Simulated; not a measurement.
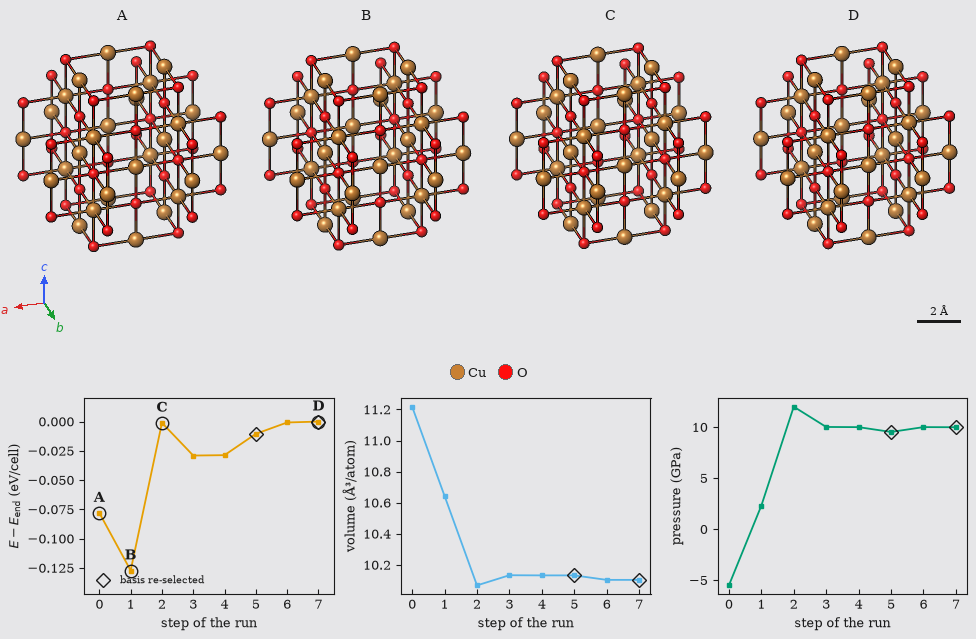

Frames of a relaxation of crystalline CuO (set up in P4/mmm), marked on the history of the run. Style: ball-and-stick. Shown: the cell of the calculation, from a free direction.

The run lets cell and atoms move.

These are results of an electronic-structure code, Kohn-Sham DFT of a periodic cell, PBEsol, built-in PAW, not measurements.

The input:
```yaml
crystal:
  lattice:
    - [4.160937, 0.0, 0.0]
    - [0.0, 4.160937, 0.0]
    - [0.0, 0.0, 3.887643]
  atoms:
    - { symbol: Cu, position: [0.5, 0.0, 0.5] }
    - { symbol: Cu, position: [0.0, 0.5, 0.5] }
    - { symbol: Cu, position: [0.0, 0.0, 0.0] }
    - { symbol: O, position: [0.0, 0.0, 0.5] }
    - { symbol: O, position: [0.5, 0.0, 0.0] }
    - { symbol: O, position: [0.0, 0.5, 0.0] }
hamiltonian:
  xc: pbesol
  pseudopotentials: { kind: paw }
kpoints:
  mp_grid: { grid: [7, 7, 7] }
scf:
  occupations: { method: fermi_dirac, width: 0.05 }
output:
  forces: true
  stress: true
  eigenvalues: true
  write_density: true
  write_potential: true
  elf: true
  volumetric_format: npy
relax:
  f_tol: 0.01
  max_steps: 40
  cell: { stress_tol: 0.05, p_target: 10.0 }
```

Launched with:
```bash
dft run input.yaml --threads 2 --pin off --max-ram 5632MiB --backend cpu --events-out ev --progress --plain --runs-dir out
```

What happens along the run?

Over 5 accepted moves (7 points after the start) the energy rises by 78.0 meV per cell of the calculation. With the target pressure of 10 GPa, the enthalpy E + pV changes by −0.339 eV per cell of the calculation. All forces vanish by symmetry, so only the cell relaxes. Pressure: −5.50 GPa at the start and 9.99 GPa at the end. At 2 points the geometry stayed and the basis and grid were re-selected for the new cell (energy shift of 18.2 meV per cell of the calculation at most each time). No atom moves by more than 0.005 Å relative to the cell. The drawn cell changes as follows: a = b 4.161 → 3.971 Å (−4.6 %), c 3.888 → 3.845 Å (−1.1 %); the volume changes by −9.9 %. Among the contacts that change: Cu–O 2.080 → 1.985 Å, Cu–O 1.944 → 1.922 Å. The space group stays P4/mmm (No. 123). Cost: 19 s on 2 threads of Intel(R) Xeon(R) 6975P-C (Granite Rapids), with other jobs on the host, peak memory 0.47 GiB. Energy changes below include the shifts from bases selected anew. From step 0 to 1: volume −5.1 %, energy −49.1 meV per cell of the calculation. From step 1 to 2: volume −5.4 %, energy +0.126 eV per cell of the calculation. From step 2 to 7: volume +0.4 %, energy +1.1 meV per cell of the calculation.

```
step  E − E(0), meV/atom  pressure, GPa  volume, Å³/atom                      note
   0                0.00          -5.50           11.218                          
   1               -8.19           2.30           10.644                          
   2               12.82          12.00           10.068                          
   3                8.17          10.02           10.134                          
   4                8.22          10.00           10.133                          
   5               11.26           9.53           10.133  same geometry, new basis
   6               12.87          10.00           10.104                          
   7               13.00           9.99           10.104  same geometry, new basis
```

Limits of the set-up: an element that often carries a moment was run without spin polarisation.
